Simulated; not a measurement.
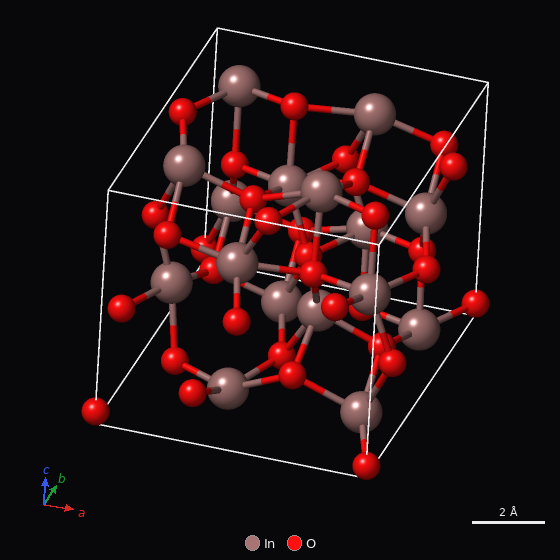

Drawn in the ball-and-stick manner and seen from a general direction. Lines trace the edges of the supercell. The host is In₂O₃, in a cell of 40 sites, and the cell carries a charge of +2.

> What defect is present?

An oxygen vacancy. Around the empty site lie four In and two O at about 2.3 to 2.7 Å.

Run with DFT PBEsol, scalar-relativistic, plane waves, PAW and these settings: a basis cut at 420 eV, the zone sampled with 2×2×2 points, Gaussian smearing of 0.02 eV, collinear spins.

> Does the defective cell carry a moment?

No net moment in this solution.

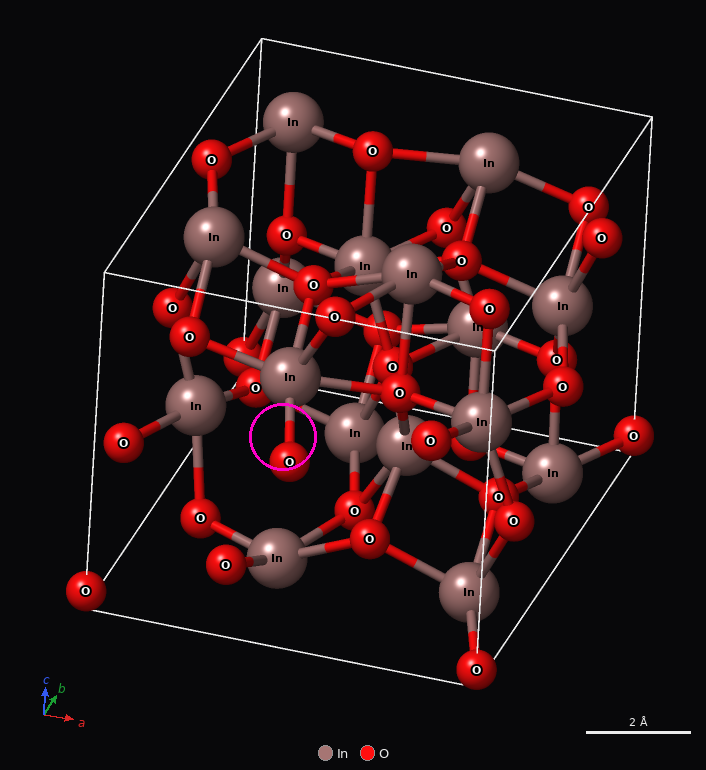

The same cell with a ring at the defect's site.

The atoms were relaxed in the host's cell with DFT PBEsol, scalar-relativistic, plane waves, PAW.

The PBEsol relaxation behind this (39 atoms in its input) took 2 min on 8 threads of Arm Neoverse V1, with a peak memory of 3.9 GiB. The machine was shared, and the program was a development build.
